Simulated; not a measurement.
# Calculations on TaRu

### Vibrations

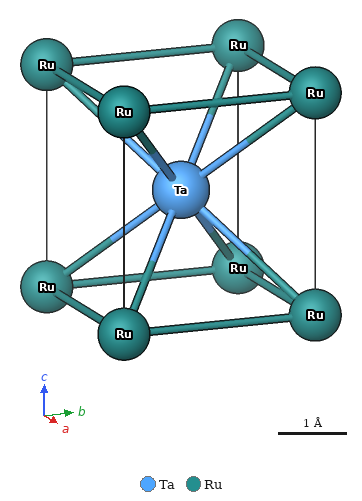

Lattice vibrations of solid TaRu, at the zone centre. The picture is a ball-and-stick view of the cell of the calculation, seen slightly off an axis.

Method: DFT r2SCAN, scalar-relativistic, plane waves, PAW.

Input
```yaml
crystal:
  lattice:
    - [3.0471968105, 0.0, 0.0]
    - [0.0, 3.0471968105, 0.0]
    - [0.0, 0.0, 3.3891763216]
  atoms:
    - { symbol: Ta, position: [0.5, 0.5, 0.5] }
    - { symbol: Ru, position: [0.0, 0.0, 0.0] }
basis:
  ecutwfc: 500
kpoints:
  mp_grid: { grid: [14, 14, 12] }
hamiltonian:
  xc: r2scan
scf:
  occupations: { method: fermi_dirac, width: 0.15 }
output:
  eigenvalues: true
phonons:
  method: dfpt
  eigenvectors: true
```

Command:
```bash
dft run input.yaml --threads 1 --pin off --max-ram 3072MiB --backend cpu --events-out ev --progress --plain --runs-dir out
```

The frequencies depend somewhat on the k-mesh and the smearing.

Question: Give the spectrum at this point.

Answer: The calculation's cell holds 2 atoms, so there are 3 optical modes, in 2 levels. The optical modes span A₂u + E_u. No level is unstable.

| level | symmetry | frequency (cm⁻¹) | activity |
| --- | --- | --- | --- |
| 1 | A₂u | 150 | infrared-active |
| 2 | E_u | 153 | infrared-active |

The crystal is a metal, so free carriers screen the infrared response.

The displacement patterns (one member of each degenerate set):

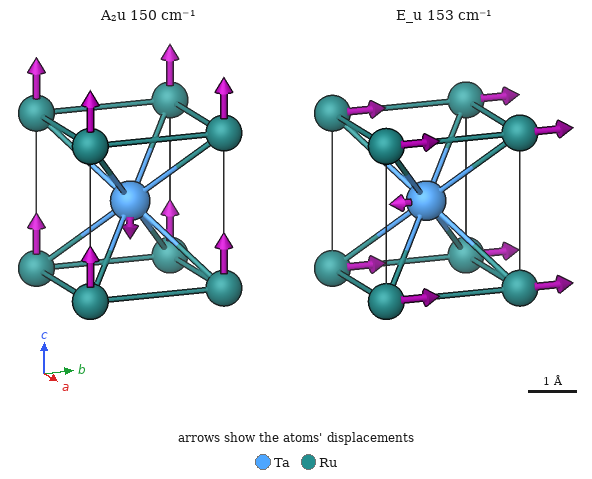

### Softest mode

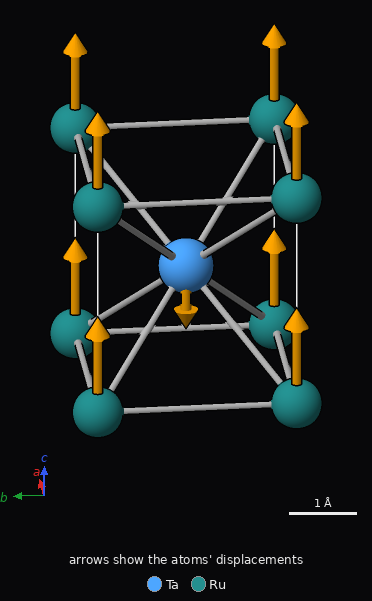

The lowest optical mode of crystalline TaRu, space group P4/mmm (No. 123), at the zone centre. The orange arrows are the displacements of the atoms (eigenvector over the root of the mass), of arbitrary overall length and sign. The picture is a ball-and-stick view of the cell of the calculation, seen from a free direction.

Method: DFT LDA, scalar-relativistic, plane waves, PAW. Set-up: plane-wave cutoff 420 eV; k-point mesh 14 × 14 × 12; occupations fermi dirac; smearing width 0.15 eV; no spin polarisation.

The frequencies depend somewhat on the k-mesh and the smearing.

Q: Is this crystal at a minimum with respect to the drawn distortion?

A: Yes: this softest mode has a real frequency, and so have all others here. That speaks for this wave vector alone: the rest of the zone wasn't checked in this run. This is the A₂u mode at 151 cm⁻¹, the lowest optical level, infrared-active by symmetry. The Ru sublattice moves against the Ta sublattice, along c; the kinetic energy is shared as Ru 64 %, Ta 36 %. The crystal is a metal, so free carriers screen the infrared response.

### Softest mode

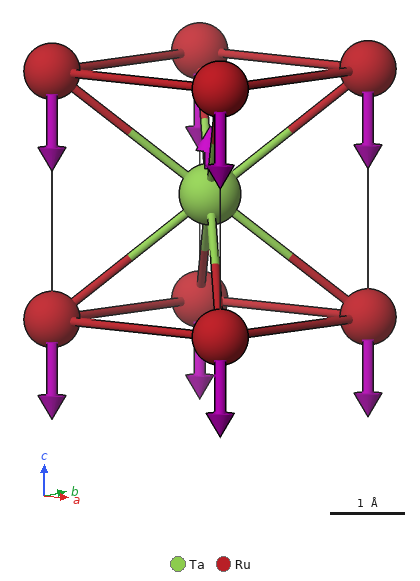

The lowest optical mode of crystalline TaRu, space group P4/mmm (No. 123), at the zone centre. The purple arrows give the relative displacements of the atoms. A ball-and-stick model of the cell of the calculation, seen from a free direction.

These are results of DFT PBE, scalar-relativistic, plane waves, PAW, not measurements.

The input:
```yaml
crystal:
  lattice:
    - [3.0609615142, 0.0, 0.0]
    - [0.0, 3.0609615142, 0.0]
    - [0.0, 0.0, 3.4172186004]
  atoms:
    - { symbol: Ta, position: [0.5, 0.5, 0.5] }
    - { symbol: Ru, position: [0.0, 0.0, 0.0] }
basis:
  ecutwfc: 420
kpoints:
  mp_grid: { grid: [14, 14, 12] }
hamiltonian:
  xc: pbe
scf:
  occupations: { method: fermi_dirac, width: 0.15 }
output:
  eigenvalues: true
phonons:
  method: dfpt
  eigenvectors: true
```

Command:
```bash
dft run input.yaml --threads 1 --pin off --max-ram 3072MiB --backend cpu --events-out ev --progress --plain --runs-dir out
```

The frequencies depend somewhat on the k-mesh and the smearing.

**Is the structure stable against all modes at this point?**

Yes: this softest mode has a real frequency, and so have all others here. That speaks for this wave vector alone: the rest of the zone wasn't checked in this run. This is the A₂u mode at 143 cm⁻¹, the lowest optical level, infrared-active by symmetry. The Ru sublattice moves against the Ta sublattice, along c; the kinetic energy is shared as Ru 64 %, Ta 36 %. The crystal is a metal, so free carriers screen the infrared response.

Wall time of the runs: LDA phonon run, 56 s on one thread of Intel Xeon 6975P-C (Granite Rapids); PBE phonon run, 89 s on one thread of Arm Neoverse V2; r2SCAN phonon run, 6.1 min on one thread of Intel Xeon 6975P-C (Granite Rapids). This isn't a like-for-like benchmark. The hosts were shared, and the program was a development build.
